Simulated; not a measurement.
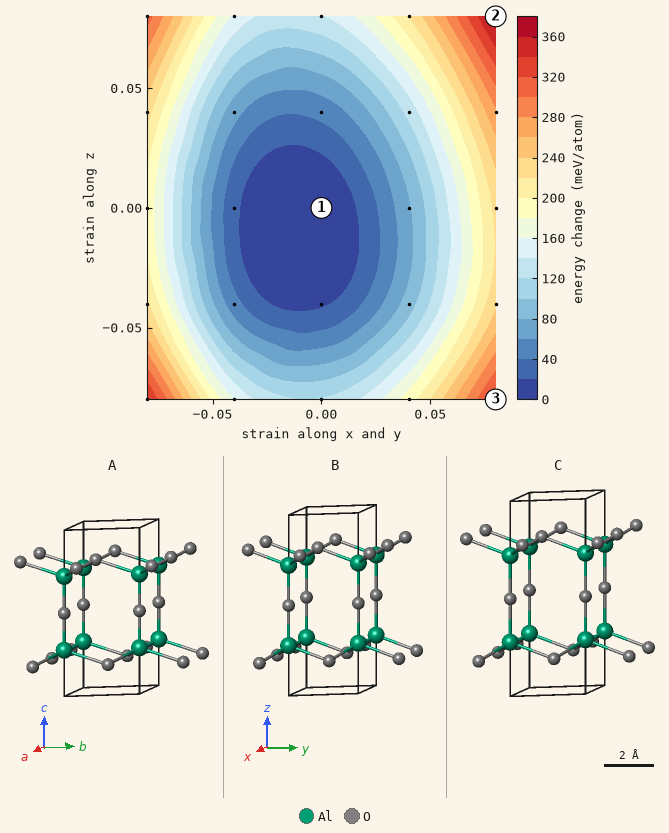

A scan of solid Al$_{2}$O$_{3}$ (P-3m1): the cell is strained equally along x and y and separately along z, with the atoms kept at their fractional coordinates. x, y and z are the Cartesian axes of the input. The map is interpolated between the computed points (dots). The frames are shuffled; each belongs to one numbered point. The picture is a ball-and-stick view of the cell of the calculation, seen slightly off an axis.

Level of theory: DFT r2SCAN, scalar-relativistic, plane waves, PAW. Set-up: plane-wave cutoff 500 eV; k-point mesh 12 × 12 × 4; occupations gaussian; smearing width 0.05 eV; no spin polarisation. Energies (free energies at the smearing named) are counted from the cell as listed in its source, which wasn't relaxed.

Q: Which frame belongs to which numbered point?

A: Point 1 is frame B, at (0.000, 0.000) and 0 meV/atom; 2 is frame C, at (0.080, 0.080) and 371 meV/atom; 3 is frame A, at (0.080, −0.080) and 331 meV/atom. In pairs of (strain along x and y; strain along z): the lowest computed point lies at (0.000, 0.000) (0 meV/atom), the highest at (0.080, 0.080) (371 meV/atom).  Over the ranges scanned the energy rises more along the first axis, the in-plane strain. The pressure runs from −27.9 GPa at (0.080, 0.080) to 59.2 GPa at (−0.080, −0.080).

Limits of the set-up: without a dispersion correction the spacing of layers or molecules that only dispersion holds together is unreliable.

Timing: 25 of the runs behind this (r2SCAN single point; inputs of 5 atoms) took 5 to 16 s of wall time each (median 9.6 s), on one thread of Intel Xeon at 2.7 GHz or virtual AMD Turin (Zen 5). Launch command: `dft run input.yaml --threads 1 --pin off --max-ram 2560MiB --backend cpu --events-out ev --progress --plain --runs-dir out`. The hosts were shared, and the program was a development build.
